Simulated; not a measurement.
Structure data:

```xyz
2
Lattice="3.1205 0.0000 0.0000 0.0000 3.1205 0.0000 0.0000 0.0000 3.1205" Properties=species:S:1:pos:R:3 pbc="T T T"
Ta    1.5603    1.5603    1.5603
Ru    0.0000    0.0000    0.0000
```

> What crystal do these data define?

The material is TaRu. The structure has Pm-3m (No. 221) symmetry and a primitive cubic lattice. Prototype: caesium chloride (CsCl, B2) type. One cell contains 1 Ta, 1 Ru, 2 atoms in all. Each Ta atom is coordinated by eight Ru in a cubic arrangement at 2.70 Å. The neighbours of Ru are eight Ta in a cubic arrangement at 2.70 Å. Some metal-metal contacts may not be counted. The bonds build a three-dimensional framework.

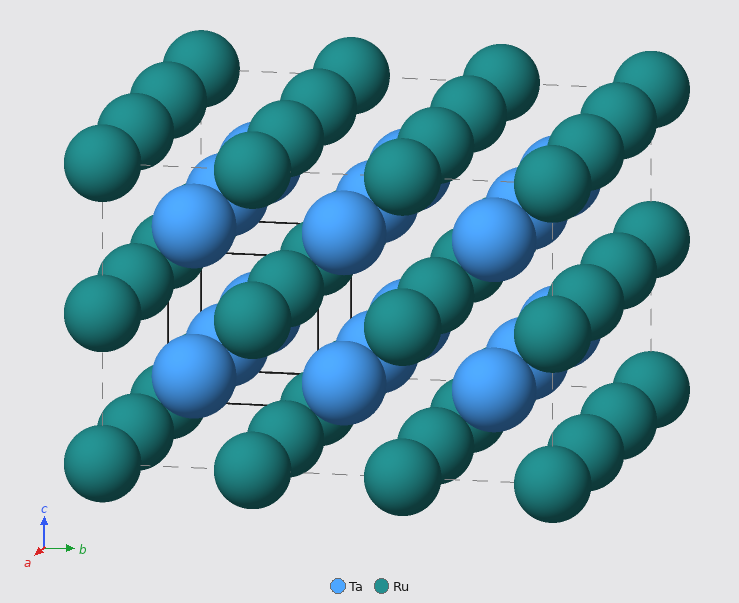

A spheres-only picture of a crystal structure, seen slightly off an axis. The drawing covers 3×3×2 cells, and the solid lines enclose one conventional unit cell. Colours: tantalum blue, ruthenium teal.

The structure comes from a structure as deposited in the Crystallography Open Database. Earlier steps of the study may have refined or changed the cell and positions. It was run through an electronic-structure code as a DFT input.

Time and hardware: the LDA phonon run behind this took 42 s on one thread of Intel Xeon at 2.7 GHz, with a peak memory of 0.8 GiB. Command: `dft run input.yaml --threads 1 --pin off --max-ram 3072MiB --backend cpu --events-out ev --progress --plain --runs-dir out`. The host was shared, so the time is rough. The program was a development build.
